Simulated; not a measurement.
## Run report: AlN, single-point calculation

System: AlN (2 atoms in the cell).
Method: DFT r2SCAN, scalar-relativistic, plane waves, PAW, no spin polarisation.

The structure derives from a Materials Project entry. It belongs to a series of runs on one base structure; here: volume × 0.94. Figures and captions count atoms from 1; the log counts them from 0 in places.

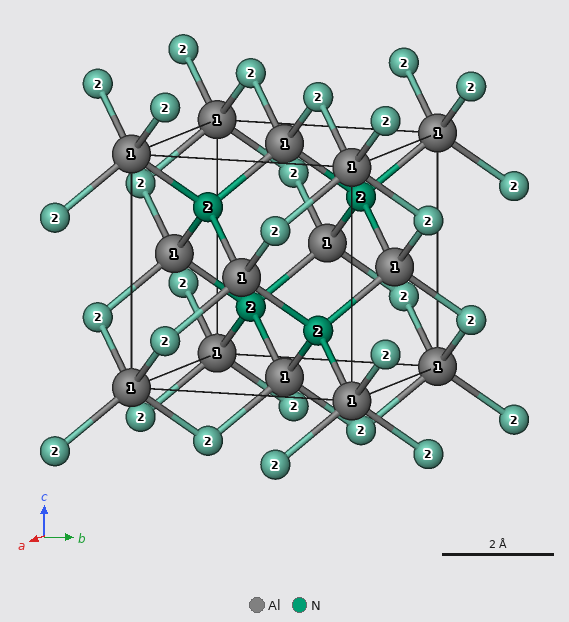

Figure 1. The input geometry (ball-and-stick view of the cell 4 times as large as that of the calculation, set on its symmetry axes, seen slightly off an axis; neighbours outside the cell are drawn fainter; atoms are numbered from 1 in the order of the input). An atom can appear more than once, as a periodic image. Near neighbours in the periodic cell (some may lie outside the picture): Al has 4 N at 1.85 Å; N has 4 Al at 1.85 Å.

Key numbers

| quantity | value |
| --- | --- |
| outcome | converged |
| space group (tolerance 0.01 Å) | F-43m (216) |
| electrons treated | 8 |
| free energy | −928.3828 eV |
| Fermi energy | 9.342 eV |
| gap on the k-point mesh | 3.99 eV |
| pressure | 14.65 GPa |
| largest force (length of the vector) | under 0.001 eV/Å |
| hardware | 1 thread of Intel Xeon @ 2.50GHz (Skylake/Cascade Lake), 189 GiB of memory available, shared host |
| wall time | 5.4 s |
| peak memory | 0.36 GiB |

The cell is under a pressure of 14.6 GPa at this level, so it is not at its volume of zero pressure.

The input
```yaml
crystal:
  lattice:
    - [0.0, 2.1402983043, 2.1402983043]
    - [2.1402983043, 0.0, 2.1402983043]
    - [2.1402983043, 2.1402983043, 0.0]
  atoms:
    - { symbol: Al, position: [0.0, 0.0, 0.0] }
    - { symbol: "N", position: [0.75, 0.75, 0.75] }
basis:
  ecutwfc: 500
kpoints:
  mp_grid: { grid: [10, 10, 10] }
hamiltonian:
  xc: r2scan
scf:
  occupations: { method: gaussian, width: 0.02 }
output:
  forces: true
  stress: true
  eigenvalues: true
  write_density: true
  write_potential: true
  elf: true
  volumetric_format: npy
```

Launch command:
```bash
dft run input.yaml --threads 1 --pin off --max-ram 2560MiB --backend cpu --events-out ev --progress --plain --runs-dir out
```

Log
```
Engine: dft, x86_64-unknown-linux-gnu
Pseudopotentials: kind: paw
Pseudopotential: Al, paw, valence charge 3, recommended cutoff 500 eV (meta_gga), Al.paw
Pseudopotential: N, paw, valence charge 5, recommended cutoff 500 eV (meta_gga), N.paw
Functional definition: r2SCAN
  parameter k0 = 0.174
  parameter k1 = 0.065
  parameter a1 = 4.9479
  exchange = r2scan_x(k0 = k0, k1 = k1, a1 = a1)
  correlation = r2scan_c
Crystal: 2 atoms, lattice volume = 19.609 Å³
Basis set: ecut = 500 eV, 531 PW (Γ), exchange–correlation on 96×96×96 points (64 copies of the dense FFT grid, shifted against one another)
Bands: 8, of which v1, the nominal top of the filled ones, is band 4 counted from 1 (3 counted from 0)
Symmetry: 24 space group operations
Space group: F-43m (ITA 216), of the structure as read, at distance tolerance 2.7e-5 Å
k-points: 47 of 1000 (time reversal used)
Non-local potential: Al, projectors of the file, l = 0: 2, l = 1: 2, l = 2: 1
Non-local potential: N, projectors of the file, l = 0: 2, l = 1: 2, l = 2: 1
PAW form: soft (Blöchl's): semilocal exchange-correlation on the pseudo side does not see the compensation charge
PAW frozen core: Al, regenerated for the run's functional (the file was generated under x = pbe(κ = 0.804, μ = 0.2195149727645171), c = pbe(β = 0.06672455060314922))
PAW frozen core: N, regenerated for the run's functional (the file was generated under x = pbe(κ = 0.804, μ = 0.2195149727645171), c = pbe(β = 0.06672455060314922))
PAW one-centre angular grid: Al, 302 points (default); XC on 160 Gauss nodes
PAW one-centre angular grid: N, 302 points (default); XC on 160 Gauss nodes
Initial density: superposition of atomic densities (neutral atoms: chi_scale 0, normalization atom), corrected by the library's trained network
Initial wavefunctions: pseudopotential atomic-orbital guess
Functional: x = r2scan, c = r2scan; τ floored in thin density (d = 2e-4 eV/Å³)
SCF iter   1: F=—  HF=-928.305505 eV  |F-HF|=—  |Δ(HF+E_count)|=         —  Δρ=6.95e-3  dr2=9.90e-3  dr2_τ=1.83e-1  ethr=1.77e-3  ⟨swp⟩=5.3  Hψ=2892  notcnv=0
preconditioner: auto → none  [insulator: Δε(μ)=4.004 eV  Ē_g=17.196 eV  σ=0.020 eV  W_gap=1.00  n_scr=0 (ndim 8)  ℏωp=23.7 eV  f_vac=0.000  D(μ)=0.00/eV (n_scr^D=0)  ε∞_Penn≈2.9]
SCF iter   2: F=—  HF=-928.382939 eV  |F-HF|=—  |Δ(HF+E_count)|=   7.74e-2  Δρ=4.62e-3  dr2=1.87e-3  dr2_τ=1.69e-4  ethr=1.24e-4  ⟨swp⟩=2.9  Hψ=1189  notcnv=0
SCF iter   3: F=—  HF=-928.382772 eV  |F-HF|=—  |Δ(HF+E_count)|=   1.67e-4  Δρ=8.91e-4  dr2=8.93e-5  dr2_τ=2.86e-5  ethr=2.34e-5  ⟨swp⟩=2.0  Hψ=564  notcnv=0
SCF iter   4: F=—  HF=-928.382764 eV  |F-HF|=—  |Δ(HF+E_count)|=   8.44e-6  Δρ=1.50e-4  dr2=4.35e-6  dr2_τ=2.81e-7  ethr=1.12e-6  ⟨swp⟩=2.1  Hψ=565  notcnv=0
SCF iter   5: F=—  HF=-928.382763 eV  |F-HF|=—  |Δ(HF+E_count)|=   9.39e-7  Δρ=6.59e-5  dr2=9.93e-7  dr2_τ=6.12e-8  ethr=5.44e-8  ⟨swp⟩=2.0  Hψ=542  notcnv=0
SCF iter   6: F=—  HF=-928.382763 eV  |F-HF|=—  |Δ(HF+E_count)|=   9.97e-8  Δρ=2.69e-5  dr2=1.64e-7  dr2_τ=2.45e-9  ethr=1.24e-8  ⟨swp⟩=1.8  Hψ=488  notcnv=0
SCF iter   7: F=-928.382763 eV  HF=-928.382763 eV  |F-HF|=5.27e-9  |Δ(HF+E_count)|=   2.64e-8  Δρ=6.31e-6  dr2=9.07e-9  dr2_τ=1.63e-10  ethr=1.25e-9  ⟨swp⟩=7.4  Hψ=1787  notcnv=0
SCF 1 converged in 7 iterations: F = -928.382763 eV  dr2 = 9.07e-9
  greatest PAW one-centre occupation: 0.798 electrons in one spin orbital (limit 2), on the N atom at site 1 (counted from 0), in its partial waves of l = 0
```

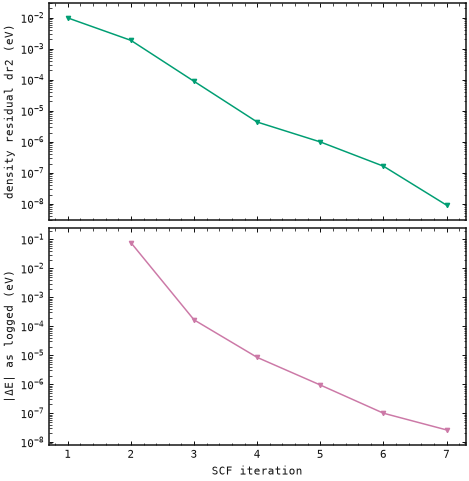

Figure 2. Convergence of the self-consistent field: density residual dr2 and size of the energy change against the SCF iteration. The residual falls at every step.

```
SCF converged after 7 iterations
Free energy (F): -928.382763 eV
Harris-Foulkes:  -928.382763 eV  (|F-HF|=5.27e-9)
Internal energy: -928.382763 eV  (E = F + TS)
E sigma→0 (E₀):  -928.382763 eV
Fermi energy:    9.342161 eV
--- Per-component energies (eV) ---
  E_band       = 15.736965
  E_kinetic    = 163.349166
  E_local      = -217.963237  (includes V_loc(G=0)·N_el)
  E_nonlocal   = 54.984693
  E_hartree    = 76.610370
  E_xc         = -99.680868
  E_vxc        = -120.230870  (∫ρ·V_xc dr)
  E_paw        = -602.934371  (= ΣΔE_a)
  E_vpaw       = -24.032564  (= ΣTr[D̂ρ^β])
  E_aug_tail   = 0.000021  (compensation charges beyond the density's cutoff)
  E_vtau       = 6.410530  (kinetic-family band-sum trace: ∫τ·v_τ [+ j·A + Jᵃ·Aᵃ] dr)
  E_ewald      = -302.658864
  E_core_change = -0.089673  (= ΣΔE_core)
  E_smearing   = -0.000000  (= −TS)
  E_closure    = -0.000000  (closes the sum)
  Σ components = -928.382763   (vs F -928.382763, Δ=0.00e0)
--- Forces (eV/Å), atoms counted from 1 ---
  atom   1  Al    -0.00000000     0.00000000    -0.00000000
  atom   2  N      0.00000000    -0.00000000     0.00000000
  max |Σ_I F_I| component: 2.22e-16 eV/Å
--- Stress (GPa, compression-positive) ---
       14.648428       0.000000      -0.000000
       -0.000000      14.648428       0.000000
        0.000000       0.000000      14.648428
  P = ⅓ Tr σ = 14.6484 GPa (146.484 kbar)
--- Band table (eV; the first three rows and the last of 47) ---
  k-point 0: bands = ["-8.7548", "7.3474", "7.3474", "7.3474", "12.7758", "21.5181", "21.5181", "21.5181"]
  k-point 1: bands = ["-8.5976", "6.5391", "7.2947", "7.2947", "13.4264", "21.1329", "21.6648", "21.6648"]
  k-point 2: bands = ["-8.1507", "4.8628", "7.1628", "7.1628", "14.5954", "20.3133", "21.4853", "21.4853"]
  k-point 46: bands = ["-5.8297", "3.1037", "4.0815", "4.6125", "13.8768", "19.5842", "21.2821", "21.9455"]
```

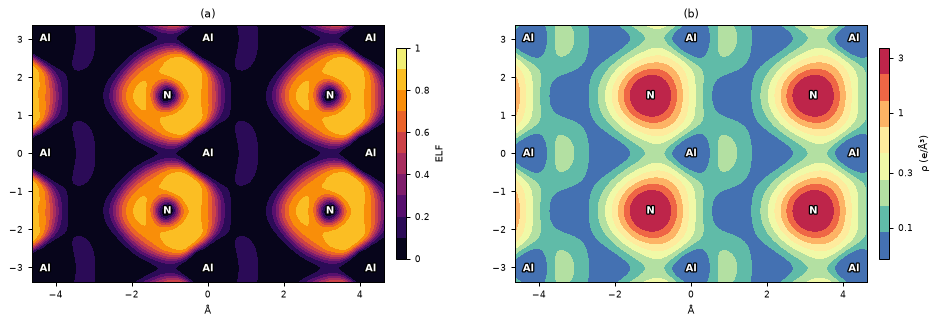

Figure 3. (a) ELF; (b) valence electron density on the (011) plane of the conventional cell. Atoms in the plane: Al and N. Al–N (1.85 Å): ρ at the midpoint is about 0.73 e/Å³; the ELF is about 0.85 at the midpoint. Away from the nuclei the density in this plane falls to 0.05 e/Å³ at its lowest. In a PAW calculation such maps are meaningful between the atoms, not at the nuclei.

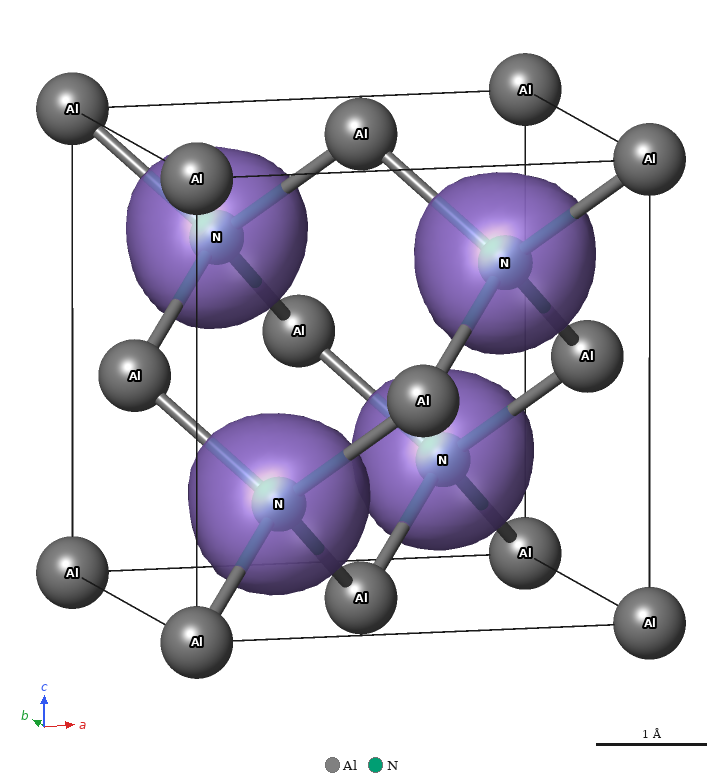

Figure 4. Isosurface of the valence charge density (pseudo) at 0.8 e/Å³ (purple), seen slightly off an axis. Sticks mark near contacts. The outline is the cell set on symmetry axes. At this value the density breaks into separate islands; it holds about 50 % of the electrons treated as valence. It is pinched off along the Al–N (1.85 Å) contacts. On the grid the lowest density along these lines, outside the cores, is 0.6 e/Å³ (Al–N, 1.85 Å).
